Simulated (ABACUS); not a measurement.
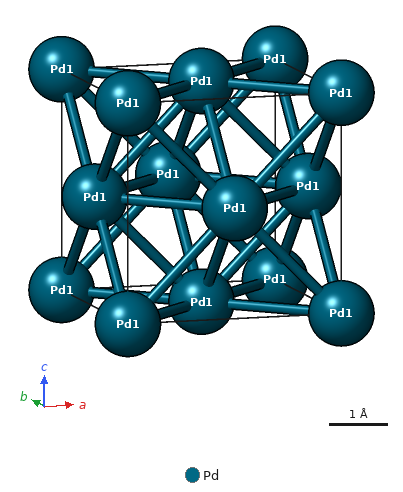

Figure 1. The structure as given in the input (ball-and-stick view of the cell 4 times as large as that of the calculation, set on its symmetry axes, seen slightly off an axis; atoms are numbered from 1 in the order of the input). Near neighbours in the crystal (not all of them lie inside the picture): Pd has 12 Pd at 2.75 Å.

**Electronic-structure run of Pd (part 1 of 2)**

System: Pd (Fm-3m, 1 atom in the cell).
Method: Kohn-Sham DFT of a periodic cell, revTPSS, SG15 ONCV 1.2 PBE, no spin polarisation (ABACUS 3.10.1).

The structure derives from an entry of the Crystallography Open Database.

What the program printed
```
ABACUS v3.10.1

               Atomic-orbital Based Ab-initio Computation at UStc

 ------------------------------------------------------------------------------------

 READING GENERAL INFORMATION
                           global_out_dir = OUT.Pd/
                           global_in_card = INPUT
                               pseudo_dir = ./
                              orbital_dir =
                                    DSIZE = 4
                                    GSIZE = 1

 READING UNITCELL INFORMATION
                                    ntype = 1
                  lattice constant (Bohr) = 1.88973
              lattice constant (Angstrom) = 1

 READING ATOM TYPE 1
                               atom label = Pd
                      L=0, number of zeta = 1
                      L=1, number of zeta = 1
                      L=2, number of zeta = 1
             number of atom for this type = 1

                        TOTAL ATOM NUMBER = 1
DIRECT COORDINATES
    atom                   x                   y                   z     mag                  vx                  vy                  vz
taud_Pd1            0.0000000000        0.0000000000        0.0000000000  0.0000        0.0000000000        0.0000000000        0.0000000000

                          Volume (Bohr^3) = 99.5382
                             Volume (A^3) = 14.75

 Lattice vectors: (Cartesian coordinate: in unit of a_0)
                   +0             +1.9465             +1.9465
              +1.9465                  +0             +1.9465
              +1.9465             +1.9465                  +0
 Reciprocal vectors: (Cartesian coordinate: in unit of 2 pi/a_0)
            -0.256871           +0.256871           +0.256871
            +0.256871           -0.256871           +0.256871
            +0.256871           +0.256871           -0.256871
 The esolver type has been set to : ksdft_pw

                PAO radial cut off (Bohr) = 10

 Read in pseudopotential file is Pd_ONCV_PBE-1.2.upf
                     pseudopotential type = NC
          exchange-correlation functional = PBE
                 nonlocal core correction = 0
                        valence electrons = 18
                                     lmax = 2
                           number of zeta = 0
                     number of projectors = 6
                           L of projector = 0
                           L of projector = 0
                           L of projector = 1
                           L of projector = 1
                           L of projector = 2
                           L of projector = 2
 XC functional updated to : MGGA_X_REVTPSS+MGGA_C_REVTPSS
          exchange-correlation functional = MGGA_X_REVTPSS+MGGA_C_REVTPSS
     initial pseudo atomic orbital number = 0

 SETUP THE ELECTRONS NUMBER
            electron number of element Pd = 18
      total electron number of element Pd = 18
            AUTOSET number of electrons:  = 18
                           occupied bands = 9
                                   NBANDS = 19
                                   NLOCAL = 9

%%%%%%%%%%%%%%%%%%%%%%%%%%%%%%%%%%%%%%%%%%%%%%%%%%%%%%%%%%%%%%%%%%%%%%%%%%%%%%%%%%%%%%%%%%%%%%%%%%%%%%%%%%
 Warning: the number of valence electrons in pseudopotential > 10 for Pd: [Kr] 4d10
 Pseudopotentials with additional electrons can yield (more) accurate outcomes, but may be less efficient.
 If you're confident that your chosen pseudopotential is appropriate, you can safely ignore this warning.
%%%%%%%%%%%%%%%%%%%%%%%%%%%%%%%%%%%%%%%%%%%%%%%%%%%%%%%%%%%%%%%%%%%%%%%%%%%%%%%%%%%%%%%%%%%%%%%%%%%%%%%%%%

 SETUP THE PLANE WAVE BASIS
 energy cutoff for charge/potential (unit:Ry) = 380
            fft grid for charge/potential = [ 36, 36, 36 ]
                        fft grid division = [ 1, 1, 1 ]
        big fft grid for charge/potential = [ 36, 36, 36 ]
                                     nbxx = 11664
                                     nrxx = 11664

 SETUP PLANE WAVES FOR CHARGE/POTENTIAL
                    number of plane waves = 12387
                         number of sticks = 703

 PARALLEL PW FOR CHARGE/POTENTIAL
     PROC   COLUMNS(POT)             PW
        1            176           3097
        2            176           3098
        3            176           3097
        4            175           3095
 --------------- sum -------------------
        4            703          12387
                            number of |g| = 172
                                  max |g| = 34.3111
                                  min |g| = 0.197949

----------- Double Check Mixing Parameters Begin ------------
mixing_type: broyden
mixing_beta: 0.7
mixing_gg0: 1
mixing_gg0_min: 0.1
mixing_ndim: 8
----------- Double Check Mixing Parameters End ------------

 LATTICE VECTORS: (CARTESIAN COORDINATE: IN UNIT OF A0)
                   +0             +1.9465             +1.9465
              +1.9465                  +0             +1.9465
              +1.9465             +1.9465                  +0
                       right hand lattice = 1
                                   NORM_A = 2.75277
                                   NORM_B = 2.75277
                                   NORM_C = 2.75277
                           ALPHA (DEGREE) = 60
                           BETA  (DEGREE) = 60
                           GAMMA (DEGREE) = 60

 The lattice vectors have been changed (STRU_SIMPLE.cif)

(for optimal symmetric configuration:)
                             BRAVAIS TYPE = 3
                     BRAVAIS LATTICE NAME = 03. Cubic F (face-centered)
                                    ibrav = 3
                                    IBRAV = 3
                                  BRAVAIS = FACE CENTERED CUBIC
                       LATTICE CONSTANT A = 3.893
Original cell was already a primitive cell.
                        ROTATION MATRICES = 48
              PURE POINT GROUP OPERATIONS = 48
                   SPACE GROUP OPERATIONS = 48
                              POINT GROUP = O_h
               POINT GROUP IN SPACE GROUP = O_h

 SETUP K-POINTS
                                    nspin = 1
                   Input type of k points = Monkhorst-Pack(Gamma)
                                   nkstot = 512
                       right hand lattice = 1
(for reciprocal lattice: )
                             BRAVAIS TYPE = 2
                     BRAVAIS LATTICE NAME = 02. Cubic I (body-centered)
                                    ibrav = 2
                       right hand lattice = 1
(for k-lattice: )
                             BRAVAIS TYPE = 2
                     BRAVAIS LATTICE NAME = 02. Cubic I (body-centered)
                                    ibrav = 2
                       right hand lattice = 1
                        ROTATION MATRICES = 48
                               nkstot_ibz = 29
K-POINTS REDUCTION ACCORDING TO SYMMETRY
     IBZ    DIRECT_X    DIRECT_Y    DIRECT_Z  WEIGHT  ibz2bz
       1  0.00000000  0.00000000  0.00000000  0.0020       0
       2  0.12500000  0.12500000  0.12500000  0.0156       1
       3  0.25000000  0.25000000  0.25000000  0.0156       2
       4  0.37500000  0.37500000  0.37500000  0.0156       3
       5  0.50000000  0.50000000  0.50000000  0.0078       4
       6  0.12500000  0.12500000  0.00000000  0.0117       9
       7  0.25000000  0.25000000  0.12500000  0.0469      10
       8  0.37500000  0.37500000  0.25000000  0.0469      11
       9  0.50000000  0.50000000  0.37500000  0.0469      12
      10  0.50000000  0.37500000  0.37500000  0.0469      13
      11  0.37500000  0.25000000  0.25000000  0.0469      14
      12  0.12500000  0.12500000  0.25000000  0.0234      15
      13  0.25000000  0.25000000  0.00000000  0.0117      18
      14  0.37500000  0.37500000  0.12500000  0.0469      19
      15  0.50000000  0.50000000  0.25000000  0.0469      20
      16 -0.37500000  0.37500000  0.37500000  0.0469      21
      17  0.50000000  0.25000000  0.25000000  0.0234      22
      18  0.37500000  0.37500000  0.00000000  0.0117      27
      19  0.50000000  0.50000000  0.12500000  0.0469      28
      20 -0.25000000  0.37500000  0.37500000  0.0234      29
      21  0.50000000  0.50000000  0.00000000  0.0059      36
      22  0.37500000  0.25000000  0.12500000  0.0469      83
      23  0.50000000  0.37500000  0.25000000  0.0938      84
      24  0.50000000  0.37500000 -0.37500000  0.0469      85
      25  0.50000000  0.37500000  0.12500000  0.0469      92
      26  0.50000000  0.37500000 -0.25000000  0.0938      93
      27 -0.37500000  0.37500000  0.25000000  0.0469      94
      28 -0.12500000  0.50000000  0.37500000  0.0234     101
      29  0.50000000  0.25000000 -0.25000000  0.0117     166

                               nkstot now = 29
[... K-POINTS DIRECT COORDINATES: 29 rows ...]

           k-point number in this process = 29
       minimum distributed K point number = 29
[... stars of the k points ...]

[... K-POINTS CARTESIAN COORDINATES: 29 rows ...]

[... K-POINTS DIRECT COORDINATES: 29 rows ...]

 SETUP PLANE WAVES FOR WAVE FUNCTIONS
     energy cutoff for wavefunc (unit:Ry) = 95
              fft grid for wave functions = [ 36, 36, 36 ]
                    number of plane waves = 2133
                         number of sticks = 223

 PARALLEL PW FOR WAVE FUNCTIONS
     PROC   COLUMNS(POT)             PW
        1             55            534
        2             56            533
        3             57            533
        4             55            533
 --------------- sum -------------------
        4            223           2133

 SETUP NONLOCAL PSEUDOPOTENTIALS IN PLANE WAVE BASIS
 Pd non-local projectors:
 projector 1 L=0
 projector 2 L=0
 projector 3 L=1
 projector 4 L=1
 projector 5 L=2
 projector 6 L=2
      TOTAL NUMBER OF NONLOCAL PROJECTORS = 18

 Init Non-Local PseudoPotential table :
 Init Non-Local-Pseudopotential done.

                                     npwx = 404

 -------------------------------------------
 SELF-CONSISTENT
 -------------------------------------------
                                 init_chg = atomic

 PW ALGORITHM --------------- ION=   1  ELEC=   1--------------------------------
 Notice: Threshold on eigenvalues was too large.
 hsover_error=0.18 > DRHO=0.00619748
 Origin diag ethr = 0.01
 New diag ethr = 3.44305e-05

 Density error is 0.00424051687831
                          Error Threshold = 3.44304525329e-05
----------------------------------------------------------
     Energy           Rydberg                 eV
----------------------------------------------------------
 E_KohnSham     -253.1263172344      -3443.9602281437
 E_Harris       -252.3936097644      -3433.9912315845
 E_Fermi        1.4843596003         20.1957484445
----------------------------------------------------------

 PW ALGORITHM --------------- ION=   1  ELEC=   2--------------------------------

 Density error is 0.000611359385505
                          Error Threshold = 2.35584271017e-05
----------------------------------------------------------
     Energy           Rydberg                 eV
----------------------------------------------------------
 E_KohnSham     -253.1495683637      -3444.2765759869
 E_Harris       -252.8438333398      -3440.1168375832
 E_Fermi        1.4728774473         20.0395257389
----------------------------------------------------------

 PW ALGORITHM --------------- ION=   1  ELEC=   3--------------------------------

 Density error is 0.00055077202476
                          Error Threshold = 3.39644103058e-06
----------------------------------------------------------
     Energy           Rydberg                 eV
----------------------------------------------------------
 E_KohnSham     -253.1510390498      -3444.2965856982
 E_Harris       -253.4080750022      -3447.7937392413
 E_Fermi        1.4836293058         20.1858122787
----------------------------------------------------------

 PW ALGORITHM --------------- ION=   1  ELEC=   4--------------------------------

 Density error is 4.87689570122e-05
                          Error Threshold = 3.059844582e-06
----------------------------------------------------------
     Energy           Rydberg                 eV
----------------------------------------------------------
 E_KohnSham     -253.1516180970      -3444.3044640394
 E_Harris       -253.2006541785      -3444.9716341554
 E_Fermi        1.4789785433         20.1225354088
----------------------------------------------------------

 PW ALGORITHM --------------- ION=   1  ELEC=   5--------------------------------

 Density error is 1.19162756397e-05
                          Error Threshold = 2.70938650068e-07
----------------------------------------------------------
     Energy           Rydberg                 eV
----------------------------------------------------------
 E_KohnSham     -253.1516438284      -3444.3048141331
 E_Harris       -253.1108737909      -3443.7501093150
 E_Fermi        1.4764927799         20.0887148628
```
